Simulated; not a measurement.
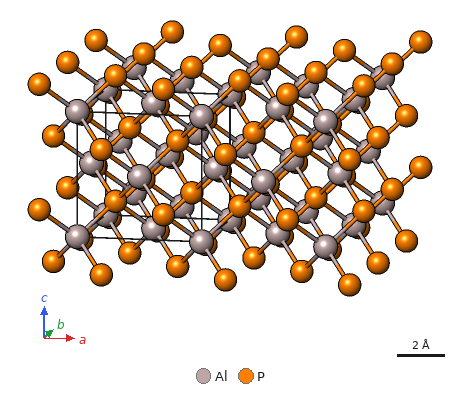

This is the input geometry for a relaxation of crystalline AlP (set up in F-43m). The picture is a ball-and-stick view of the conventional cell (4 times the calculation's cell), repeated 2 × 2 × 1 with one cell outlined, seen slightly off an axis. Lengths and directions refer to the drawn axes.

Case: relaxed at 2 GPa.

All numbers below come from DFT LDA, scalar-relativistic, plane waves, PAW.

Input file:
```yaml
crystal:
  lattice:
    - [0.0, 2.716978067, 2.716978067]
    - [2.716978067, 0.0, 2.716978067]
    - [2.716978067, 2.716978067, 0.0]
  atoms:
    - { symbol: Al, position: [0.0, 0.0, 0.0] }
    - { symbol: P, position: [0.75, 0.75, 0.75] }
basis:
  ecutwfc: 420
kpoints:
  mp_grid: { grid: [8, 8, 8] }
hamiltonian:
  xc: lda
scf:
  occupations: { method: fixed }
output:
  forces: true
  stress: true
  eigenvalues: true
relax:
  adjacent_minimum: "off"
  f_tol: 0.001
  max_steps: 60
  cell: { stress_tol: 0.02, p_target: 2.0 }
```

Command:
```bash
dft run input.yaml --threads 1 --pin off --max-ram 3072MiB --backend cpu --events-out ev --progress --plain --runs-dir out
```

> What does the optimiser find from here?

No atom moves by more than 0.005 Å relative to the cell. Cell: a = b = c 5.434 → 5.395 Å (−0.7 %). Volume −2.1 %. Among the contacts that change: Al1–P2 2.353 → 2.336 Å. The space group stays F-43m (No. 216). After 2 accepted moves (3 points after the start) the energy has risen by 2.6 meV per atom. With the target pressure of 2 GPa, the enthalpy E + pV changes by −2.7 meV per atom. All forces vanish by symmetry, so only the cell relaxes. Pressure: 0.00 GPa at the start and 2.01 GPa at the end. At 1 point the geometry stayed and the basis and grid were re-selected for the new cell (energy shift of 0.1 meV per atom at most each time). The run took 5.8 s on 1 thread of Intel(R) Xeon(R) Platinum 8259CL CPU @ 2.50GHz (Skylake/Cascade Lake), with other jobs on the host, peak memory 0.34 GiB.
